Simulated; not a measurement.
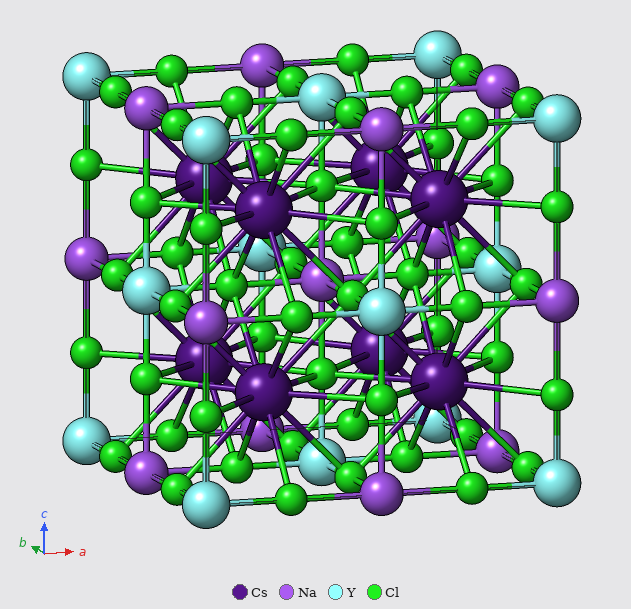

The figure gives a ball-and-stick picture of the atoms, viewed slightly off an axis. One conventional unit cell is framed, with atoms on its boundary repeated.

Cell dimensions are a = 10.908 Å, b = 10.908 Å, c = 10.908 Å, α = 90.00°, β = 90.00°, γ = 90.00°.

The composition is Cs2NaYCl6.

To which lattice type does it belong?

Answer. Face-centred cubic.

What does the coordination shell of Cs look like?

Answer. Twelve Cl in a cuboctahedral arrangement at about 3.9 Å.

Which atoms are bonded to Cl?

Answer. Four Cs, one Na and one Y in a distorted octahedral arrangement (about 3.9 Å to Cs, 2.8 Å to Na, 2.6 Å to Y).

The initial geometry was a structure listed in the Materials Project. Earlier steps of the study may have refined or changed the cell and positions. It was run through an electronic-structure code as a DFT input.

Run time: a run of the PBE phonon calculation behind this needed 93 s (wall time) on 8 threads of Arm Neoverse V1, with a peak memory of 3.2 GiB. The host was shared with other jobs. The program was a development build.
